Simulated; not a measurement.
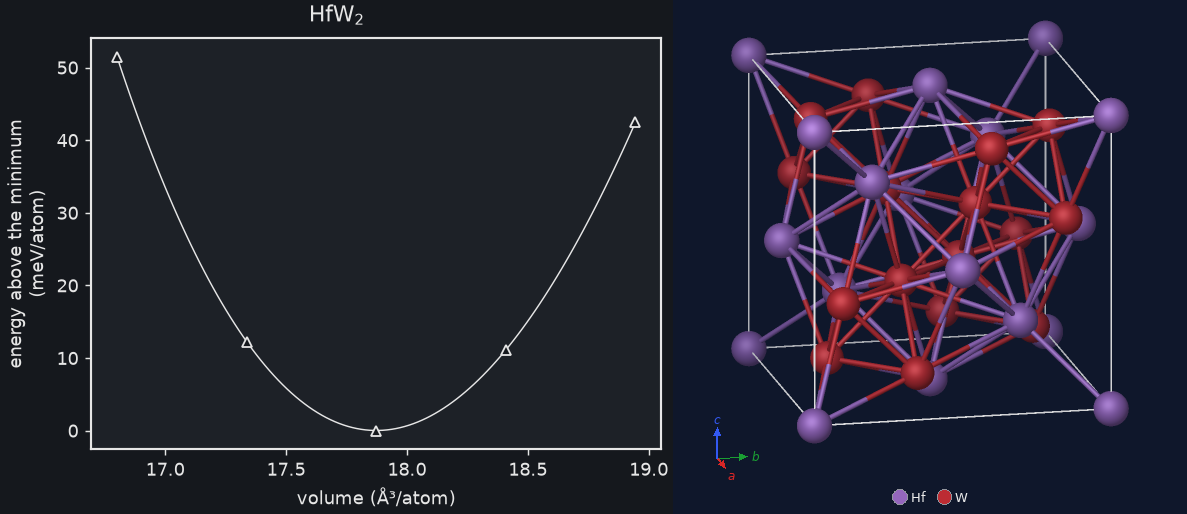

The plot gives the computed energy above the minimum against volume for HfW₂, space group Fd-3m (No. 227). The conventional cell is drawn beside the plot.

The given structure:
```cif
data_structure
_symmetry_space_group_name_H-M 'P 1'
_symmetry_Int_Tables_number 1
_cell_length_a 5.3328
_cell_length_b 5.3328
_cell_length_c 5.3328
_cell_angle_alpha 60.000
_cell_angle_beta 60.000
_cell_angle_gamma 60.000
_cell_volume 107.24
loop_
_atom_site_label
_atom_site_type_symbol
_atom_site_fract_x
_atom_site_fract_y
_atom_site_fract_z
_atom_site_occupancy
Hf1 Hf 0.50000 0.50000 0.50000 1
Hf2 Hf 0.75000 0.75000 0.75000 1
W1 W 0.12500 0.12500 0.12500 1
W2 W 0.62500 0.12500 0.12500 1
W3 W 0.12500 0.12500 0.62500 1
W4 W 0.12500 0.62500 0.12500 1
```

How it was computed, with an electronic-structure code: third-order Birch-Murnaghan fit to density functional energies at scaled volumes of the given relaxed cell, shape and atoms relaxed at each volume (as far as symmetry leaves them free); energies count from the fitted minimum; plane waves with PAW datasets, Γ-centred k mesh. Level: PBEsol, no spin polarisation.

wave cutoff 420 eV; k mesh 8×8×8; occupations Gaussian; smearing width 0.1 eV.

This calculation gives: equilibrium volume 17.87 Å³/atom and bulk modulus 232 GPa.

Now W is replaced by V on all its sites, which gives HfV₂ in the same structure. How do these quantities change?

The equilibrium volume falls from 17.87 to 15.65 Å³/atom (−12 %) and the bulk modulus falls from 232 to 157 GPa (−32 %).

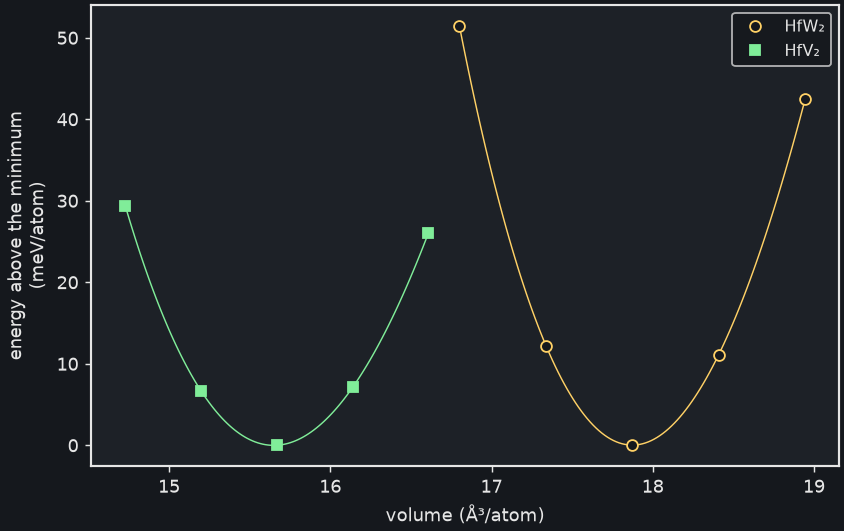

The two results together.

For HfV₂, limits of the calculation: no spin polarisation, a magnetic state may lie lower.

V0 and the bulk modulus come from third-order Birch–Murnaghan fits.

Wall times with 6 atoms in the input, where recorded: PBEsol single point (8 runs), 5.7 to 12 s each; PBEsol cell relaxation (2 runs), 34 to 50 s each. They ran on one thread of Arm Neoverse V1 or Intel Xeon 6975P-C (Granite Rapids). Launch command: `dft run input.yaml --threads 1 --pin off --max-ram 2560MiB --backend cpu --events-out ev --progress --plain --runs-dir out`. The times give a sense of scale, and aren't a controlled comparison. The hosts were shared with other jobs. The program was a development build.
